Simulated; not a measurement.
**TaN: density, localisation and related maps**

The calculation's input:

```
crystal:
  lattice:
    - [0.0, 0.0, 2.8707276426]
    - [2.9239890448, 0.0, 0.0]
    - [0.0, 5.0644975863, 0.0]
  atoms:
    - { symbol: Ta, position: [0.5174171869, 0.0, 0.3333333333] }
    - { symbol: Ta, position: [0.4825828131, 0.5, 0.8333333333] }
    - { symbol: "N", position: [0.006368892, 0.5, 0.5] }
    - { symbol: "N", position: [-0.006368892, 0.0, 0.0] }
basis:
  ecutwfc: 420
kpoints:
  mp_grid: { grid: [20, 20, 12] }
hamiltonian:
  xc: pbesol
scf:
  occupations: { method: gaussian, width: 0.15 }
output:
  forces: true
  stress: true
  eigenvalues: true
  write_density: true
  write_potential: true
  elf: true
  volumetric_format: npy
```

Launched as:

```sh
dft run input.yaml --threads 2 --pin off --max-ram 5120MiB --backend cpu --events-out ev --progress --plain --runs-dir out
```

Below, planes, directions and counts refer to the conventional cell (a = 2.92 Å, b = 2.87 Å, c = 5.06 Å, α = 90.00°, β = 90.00°, γ = 90.00°).

Space group Pmn2₁; not relaxed (largest force 1.1 eV/Å).

Method: DFT PBEsol, scalar-relativistic, plane waves, PAW.

Core electrons are frozen (PAW), and the valence fields are smoothed inside the atomic spheres.

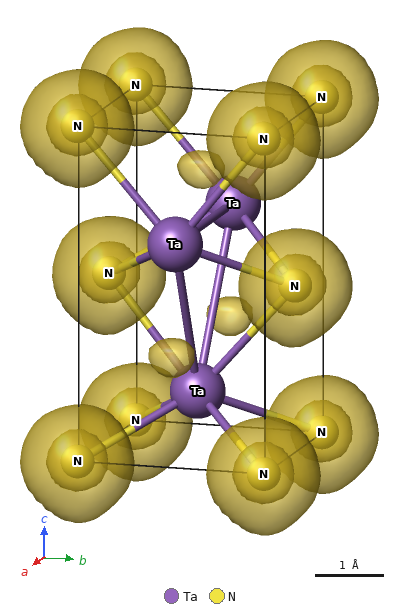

Figure 1. Isosurface of the ELF at 0.7 (yellow), seen slightly off an axis. Only the valence region is drawn (cores and ρ < 0.01 e/Å³ removed). Sticks mark near contacts.

Question: What do the ELF domains correspond to?

Answer: The surface consists of two regions wrapped around N (the valence shell of each) and two pockets between the atoms, centred on no nucleus (multi-centre or interstitial), counted in one cell of 4 atoms. Regions shared between cells count once.


Ta–N (2.17 Å): the ELF peaks at about 0.80 in the valence shell of N, 0.7 Å from its nucleus, and is about 0.20 at the midpoint; no shared electron pair shows on this line. Ta–Ta (2.87 Å): the ELF is about 0.25 at the midpoint: no localised pair shows between them.

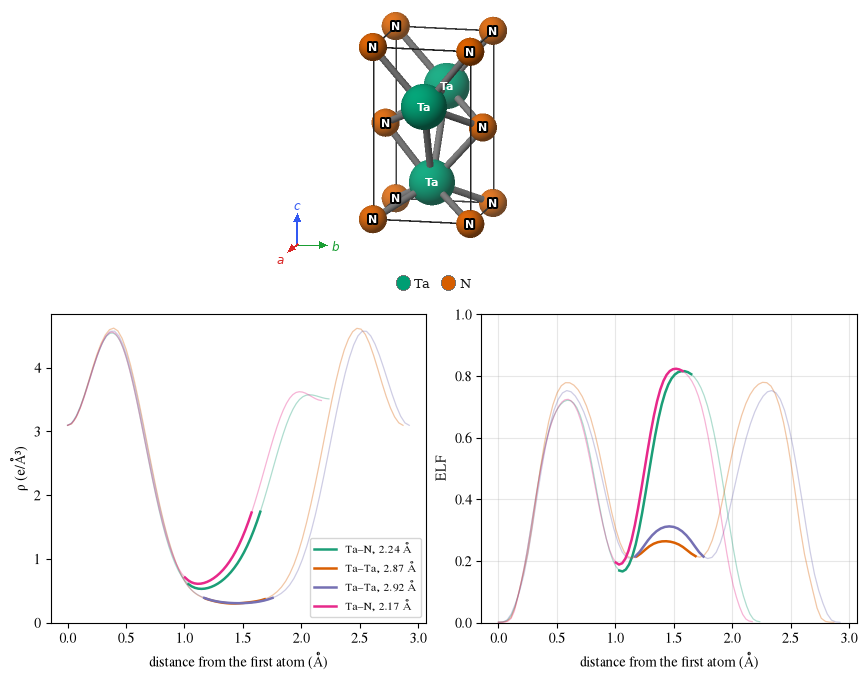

Figure 2. Valence electron density and ELF along straight lines between neighbouring atoms. Thin, pale parts lie inside the atomic spheres. The structure is drawn too.

Question: Compare the contacts.

Answer: Ta–N (2.24 Å): ρ at the midpoint is about 0.53 e/Å³; the ELF peaks at about 0.80 in the valence shell of N, 0.7 Å from its nucleus, and is about 0.20 at the midpoint: no shared electron pair shows on this line.
Ta–Ta (2.87 Å): ρ is about 0.3 e/Å³ halfway; the ELF is about 0.25 at the midpoint; no shared electron pair shows on this line.
Ta–Ta (2.92 Å): the density is about 0.3 e/Å³ at the midpoint; the ELF is about 0.30 at the midpoint.
Ta–N (2.17 Å): ρ at the midpoint is about 0.62 e/Å³; the ELF peaks at about 0.80 in the valence shell of N, 0.7 Å from its nucleus, and is about 0.20 at the midpoint; no shared electron pair shows on this line.

Question: Metal or insulator at this level of theory?

Answer: It has no gap at the Fermi level in this calculation; for some compounds with open d or f shells that is a failure of the functional, or of the magnetic order tried, and not a property.

The PBEsol single point behind this (4 atoms in its input) took 28 s of wall time on 2 threads of AMD EPYC 7R43 (Zen 3), with a peak memory of 1 GiB. The host was shared with other jobs. The program was a development build.
